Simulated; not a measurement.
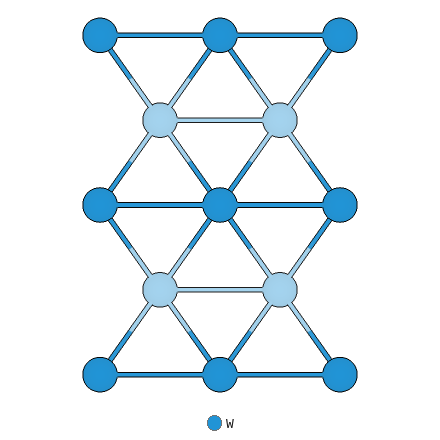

The system is CO on a W(110) slab cut from the Fm-3m phase, its upper half relaxed before the scan (16 atoms of substrate and one adsorbate in a 2 × 2 cell); the picture shows it without the atoms that are moved over the map. CO (O end down) is moved over the surface cell at a fixed height above a rigid substrate; the origin of the map has the adsorbate above W13; the height is held at 3.70 Å. Places are given modulo a cell vector. The map is drawn in real space over the plane of the surface. Grid: 4 × 4 points; 9 points were computed and 7 follow by symmetry. Places are given in fractions of the 1 × 1 surface cell. Energies are in meV, from the lowest grid point. At a fixed height the lowest place need not be the adsorption site. The runs have no spin polarisation; a magnetic state may lie lower. Computed with DFT PBE+D3(BJ), scalar-relativistic, plane waves, PAW. Settings: cutoff 420 eV, k-mesh 5×4×1, gaussian smearing 0.1 eV, no spin polarisation.

Range: position of O17 along the first surface vector from 0.00 to 0.75; position of O17 along the second surface vector from 0.00 to 0.75.

> What landscape does the calculation give?

The lowest grid point is at the top site over a surface W atom, (0/4, 0/4) of the cell vectors. The highest grid point, a fourfold hollow over a second-layer W atom, (2/4, 2/4) of the cell vectors, lies 6.69 meV above the lowest.

```csv
"second ↓, first →",0/4,1/4,2/4,3/4
3/4,1.37,3.22,5.08,3.22
2/4,3.71,5.20,6.69,5.20
1/4,1.37,3.22,5.08,3.22
0/4,0.00,2.03,4.10,2.03
```

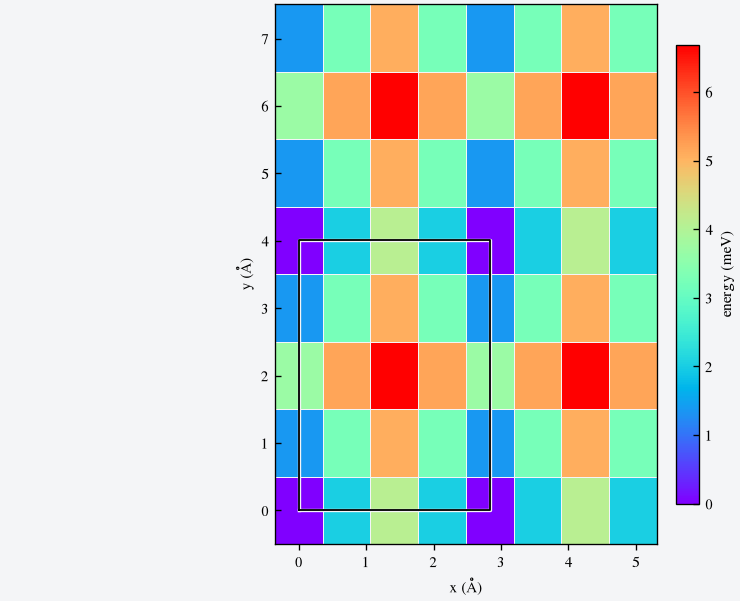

Drawn: one coloured cell a grid point, the outline of one cell of the 2 × 2 shown.

Each point was launched as `dft run input.yaml --threads 4 --pin off --max-ram 12288MiB --backend cpu --events-out ev --progress --plain --runs-dir out`. Time for the 9 points that were run: 21 min on 4 threads of Arm Neoverse N1, with other jobs on the host.

PAW datasets: the set soft_1.
